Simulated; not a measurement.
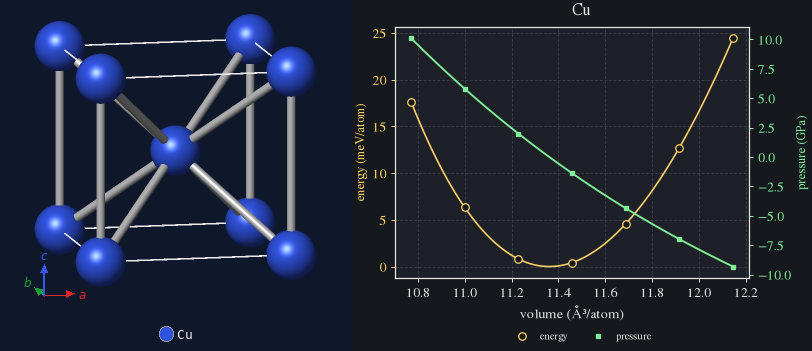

Plotted: energy and pressure against volume for Cu, space group I4/mmm (No. 139). The conventional cell is drawn beside the plot.

Structure:
```xyz
1
Lattice="-1.4428 1.4428 1.3761 1.4428 -1.4428 1.3761 1.4428 1.4428 -1.3761" Properties=species:S:1:pos:R:3 pbc="T T T"
Cu    0.0000    0.0000    0.0000
```

Method: all-electron LAPW DFT, no spin polarisation; energies at scaled volumes of the given cell, shape and fractions fixed, counted from the fit's minimum, third-order Birch-Murnaghan fit. Level: PBEsol.

| setting | value |
| --- | --- |
| k mesh | 13×13×13 |
| occupations | Fermi–Dirac |
| smearing width | 0.05 eV |
| potentials | all electron LAPW, scalar relativistic |
| program settings | basis error eV/atom 0.001 |

How stiff is the solid, and where is its volume at rest?

A third-order Birch–Murnaghan fit gives V0 = 11.36 Å³/atom, B0 = 165 GPa and B′ = 5.1.

What does the pressure do across the range?

It falls from 10.10 GPa at volume 10.77 Å³/atom to −9.32 GPa at 12.15 Å³/atom, and changes sign near 11.36 Å³/atom.

Limits of the calculation: the atomic fractions, and in a volume scan the shape, are frozen while scaling, which makes layered, chain and framework solids too stiff.

The computed values:

| volume (Å³/atom) | energy (meV/atom) | pressure (GPa) |
| --- | --- | --- |
| 10.77 | 17.63 | 10.10 |
| 11.00 | 6.32 | 5.80 |
| 11.23 | 0.81 | 1.99 |
| 11.46 | 0.42 | −1.38 |
| 11.69 | 4.57 | −4.36 |
| 11.92 | 12.72 | −6.99 |
| 12.15 | 24.43 | −9.32 |

The PBEsol equation of state behind this took 86 s of wall time on one thread of Arm Neoverse V1. The host was shared, so the time is rough. The program was a development build.
